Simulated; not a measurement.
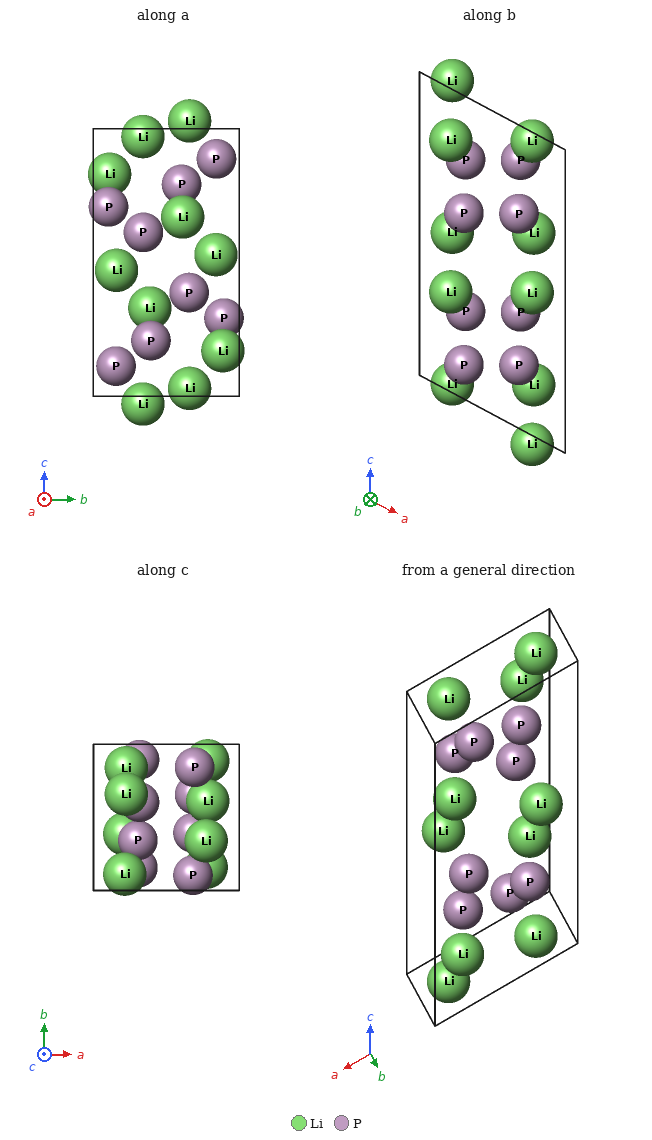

The image is a spheres-only drawing of a crystal, viewed along the a axis, along the b axis, along the c axis and from a general direction. The conventional unit cell is drawn as a box.

Q: Formula?

A: LiP. The cell holds 8 Li, 8 P, counting shared atoms by their share.

Q: What are the crystal system and the lattice centring?

A: Primitive monoclinic.

Q: Give the space group.

A: P2_1/c (No. 14), with Li on 4e, Li on 4e, P on 4e and P on 4e.

It goes back to a structure as deposited in the Crystallography Open Database. It went into a calculation with the program.

The run behind this (16 atoms in its input) took 12 s (wall time) on 2 threads of Arm Neoverse N1, with a peak memory of 0.58 GiB. The host was shared, and the program was a development build.
